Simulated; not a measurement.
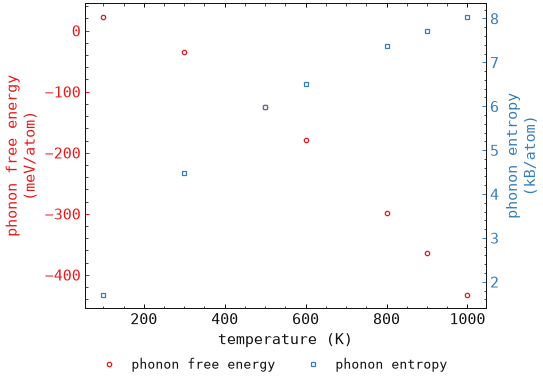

The picture above shows the phonon free energy and phonon entropy against temperature for TaSe₂, space group P6_3/mmc (No. 194).

Starting cell:
```cif
data_structure
_symmetry_space_group_name_H-M 'P 1'
_symmetry_Int_Tables_number 1
_cell_length_a 3.4145
_cell_length_b 3.4145
_cell_length_c 12.6596
_cell_angle_alpha 90.000
_cell_angle_beta 90.000
_cell_angle_gamma 120.000
_cell_volume 127.82
loop_
_atom_site_label
_atom_site_type_symbol
_atom_site_fract_x
_atom_site_fract_y
_atom_site_fract_z
_atom_site_occupancy
Ta1 Ta 0.00000 0.00000 0.25000 1
Ta2 Ta 0.00000 0.00000 0.75000 1
Se1 Se 0.33333 0.66667 0.11791 1
Se2 Se 0.66667 0.33333 0.61791 1
Se3 Se 0.33333 0.66667 0.38209 1
Se4 Se 0.66667 0.33333 0.88209 1
```

Computed with an electronic-structure code: plane-wave density functional theory, PAW datasets, Gaussian smearing 0.15 eV: harmonic lattice thermodynamics at fixed volume from displacements in the supercell given; kB is Boltzmann's constant. Level: PBEsol, collinear spin. The state reached is without moments.

- PAW set: soft_2
- wave cutoff: 420 eV
- symmetry use: detected
- k mesh of unit cell: 12×12×4
- supercell: (2, 2, 1)

The points at temperature 200 K, 400 K and 700 K are left out of the plot. What values does the calculation give there?

| temperature (K) | phonon free energy (meV/atom) | phonon entropy (kB/atom) |
| --- | --- | --- |
| 200 | 0 | 3.365 |
| 400 | −77 | 5.318 |
| 700 | −238 | 6.967 |

Limits of the calculation: a metal or a gap under 0.1 eV, low and unstable modes depend on mesh and smearing.

The PBEsol phonon run behind this needed 13 min of wall time on 4 threads of Arm Neoverse V2, with a peak memory of 6.1 GiB. Command: `dft run input.yaml --threads 4 --pin off --max-ram 7168MiB --backend cpu --events-out ev --progress --plain --runs-dir out`. The host was shared, so the time is rough. The program was a development build.
